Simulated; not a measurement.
Sc2BC2: several calculations on one system

### Vibrations

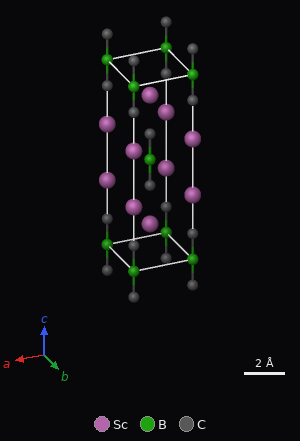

Lattice vibrations of crystalline Sc2BC2 at 1.02 times its rest volume, space group I4/mmm (No. 139), at the zone centre. The picture is a ball-and-stick view of the conventional cell (2 times the calculation's cell), seen from a free direction. Lengths and directions refer to the drawn axes. Only the shorter bonds are drawn.

Computed with DFT LDA, scalar-relativistic, plane waves, PAW. Settings: plane-wave cutoff 420 eV; k-point mesh 16 × 16 × 16; occupations fermi dirac; smearing width 0.15 eV; no spin polarisation.

The frequencies depend somewhat on the k-mesh and the smearing.

Give the spectrum at this point.

Answer. The calculation's cell holds 5 atoms, so there are 12 optical modes, in 8 levels. The optical modes span 2E_g + 2A₁g + 2E_u + 2A₂u. No level is unstable.

| level | symmetry | frequency (cm⁻¹) | activity |
| --- | --- | --- | --- |
| 1 | E_g | 213 | Raman-active |
| 2 | A₁g | 312 | Raman-active |
| 3 | E_u | 369 | infrared-active |
| 4 | E_g | 421 | Raman-active |
| 5 | A₂u | 423 | infrared-active |
| 6 | E_u | 517 | infrared-active |
| 7 | A₁g | 919 | Raman-active |
| 8 | A₂u | 1332 | infrared-active |

In this calculation the crystal has no gap, so free carriers would screen its infrared response.

The displacement patterns (one member of each degenerate set), 6 of the levels:

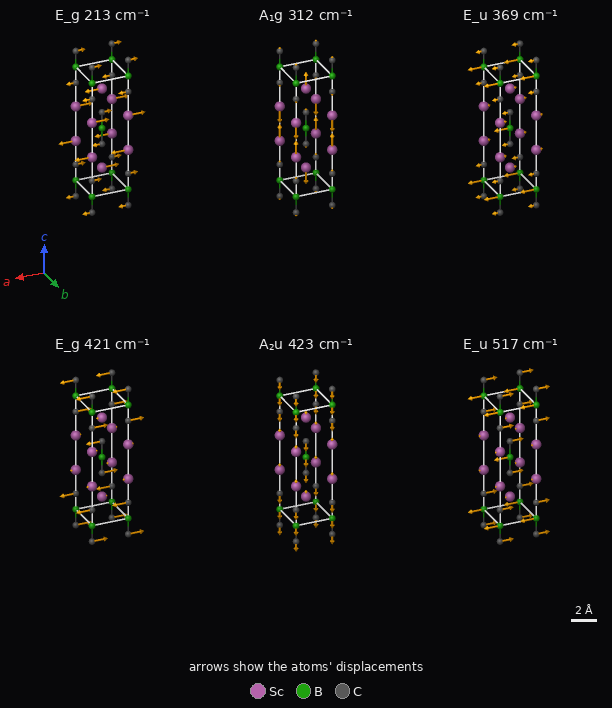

### One mode

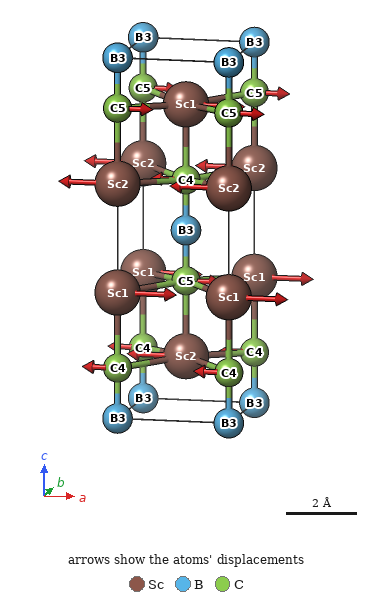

One vibrational mode of solid Sc2BC2 at the zone centre. The red arrows give the relative displacements of the atoms. The picture is a ball-and-stick view of the conventional cell (2 times the calculation's cell), seen slightly off an axis. Lengths and directions refer to the drawn axes.

All numbers below come from DFT LDA, scalar-relativistic, plane waves, PAW.

Input file:
```yaml
crystal:
  lattice:
    - [-1.6341665314, 1.6341665314, 5.2533367867]
    - [1.6341665314, -1.6341665314, 5.2533367867]
    - [1.6341665314, 1.6341665314, -5.2533367867]
  atoms:
    - { symbol: Sc, position: [0.3490904134, 0.3490904134, 0.0] }
    - { symbol: Sc, position: [0.6509095866, 0.6509095866, 0.0] }
    - { symbol: B, position: [0.0, 0.0, 0.0] }
    - { symbol: C, position: [0.1399547151, 0.1399547151, 0.0] }
    - { symbol: C, position: [0.8600452849, 0.8600452849, 0.0] }
basis:
  ecutwfc: 420
kpoints:
  mp_grid: { grid: [16, 16, 16] }
hamiltonian:
  xc: lda
scf:
  occupations: { method: fermi_dirac, width: 0.15 }
output:
  eigenvalues: true
phonons:
  method: dfpt
  eigenvectors: true
```

Run as
```bash
dft run input.yaml --threads 1 --pin off --max-ram 3072MiB --backend cpu --events-out ev --progress --plain --runs-dir out
```

The frequencies depend somewhat on the k-mesh and the smearing.

Give the symmetry, activity and frequency of this mode.

Answer. This is the E_g mode (doubly degenerate; one member of the set is drawn) at 215 cm⁻¹, the lowest optical level, Raman-active by symmetry. The B atoms stay at rest; atoms of one kind move against one another, with no net shift of any sublattice; it mainly bends the C–Sc, B–C bonds; the kinetic energy is shared as Sc 91 %, C 9 %.

### Softest mode

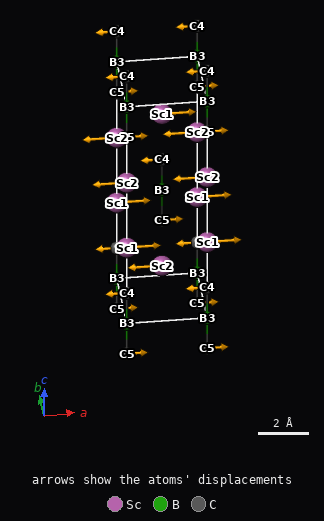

The lowest optical mode of crystalline Sc2BC2 at 0.98 times its rest volume, space group I4/mmm (No. 139), at the zone centre. The orange arrows are the displacements of the atoms (eigenvector over the root of the mass), of arbitrary overall length and sign. The picture is a ball-and-stick view of the conventional cell (2 times the calculation's cell), seen from a free direction. Lengths and directions refer to the drawn axes. Only the shorter bonds are drawn.

The calculation used DFT LDA, scalar-relativistic, plane waves, PAW.

Input file:
```yaml
crystal:
  lattice:
    - [-1.6226509322, 1.6226509322, 5.2216016358]
    - [1.6226509322, -1.6226509322, 5.2216016358]
    - [1.6226509322, 1.6226509322, -5.2216016358]
  atoms:
    - { symbol: Sc, position: [0.3499045465, 0.3499045465, 0.0] }
    - { symbol: Sc, position: [0.6500954535, 0.6500954535, 0.0] }
    - { symbol: B, position: [0.0, 0.0, 0.0] }
    - { symbol: C, position: [0.1404508227, 0.1404508227, 0.0] }
    - { symbol: C, position: [0.8595491773, 0.8595491773, 0.0] }
basis:
  ecutwfc: 420
kpoints:
  mp_grid: { grid: [16, 16, 16] }
hamiltonian:
  xc: lda
scf:
  occupations: { method: fermi_dirac, width: 0.15 }
output:
  eigenvalues: true
phonons:
  method: dfpt
  eigenvectors: true
```

Command:
```bash
dft run input.yaml --threads 1 --pin off --max-ram 3072MiB --backend cpu --events-out ev --progress --plain --runs-dir out
```

The frequencies depend somewhat on the k-mesh and the smearing.

Is the structure stable against all modes at this point?

Answer. Yes: this softest mode has a real frequency, and so have all others here. That speaks for this wave vector alone: the rest of the zone isn't judged here. This is the E_g mode (doubly degenerate; one member of the set is drawn) at 216 cm⁻¹, the lowest optical level, Raman-active by symmetry. The B atoms stay at rest; atoms of one kind move against one another, with no net shift of any sublattice; it mainly bends the C–Sc, B–C bonds; the kinetic energy is shared as Sc 90 %, C 10 %.

Time and hardware: of two of the runs behind this (LDA phonon), the shorter took 11 min of wall time and the longer 12 min, on one thread of Intel Xeon 6975P-C (Granite Rapids). The hosts were shared, so the times are rough. The program was a development build.
